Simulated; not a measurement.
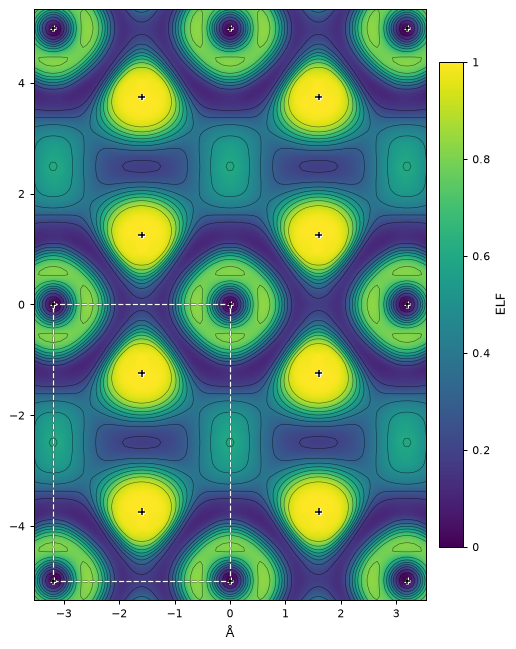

The electron localisation function on a plane through atoms (crosses mark nuclei in the plane).

Computed with an electronic-structure code, DFT PBE, scalar-relativistic, plane waves, PAW.

Candidates:
A. TiAl, a = 2.82 Å, b = 2.82 Å, c = 4.08 Å, α = 90.00°, β = 90.00°, γ = 90.00°. Space group P4/mmm; computed without spin polarisation.
B. ZrH, a = 3.19 Å, b = 3.19 Å, c = 4.99 Å, α = 90.00°, β = 90.00°, γ = 90.00°. Space group P4₂/mmc; changed on purpose from its base cell (volume × 0.97, shape and atoms relaxed); computed pressure about 4 GPa in this cell.
C. ZnPt, a = 2.77 Å, b = 2.77 Å, c = 3.34 Å, α = 90.00°, β = 90.00°, γ = 90.00°. Space group P4/mmm; changed on purpose from its base cell (volume × 0.88, shape and atoms relaxed); computed pressure about 31 GPa in this cell.

Which candidate gave the map?

Candidate B: ZrH on the (100) plane of the conventional cell, which holds Zr and H. Zr–H (2.03 Å): the ELF climbs to about 1 towards the hydrogen. Zr–Zr (3.19 Å): the ELF is about 0.20 at the midpoint (no shared electron pair shows on this line).

Wall time of the runs: PBE single point (2 atoms), 30 s; PBE fixed-volume relaxation (2 runs, 2 to 4 atoms), 28 to 42 s each. They ran on one thread of Intel Xeon Platinum 8259CL (Skylake/Cascade Lake) or Intel Xeon Platinum 8488C (Sapphire Rapids). This isn't a like-for-like benchmark. The hosts were shared, so the times are rough. The program was a development build.
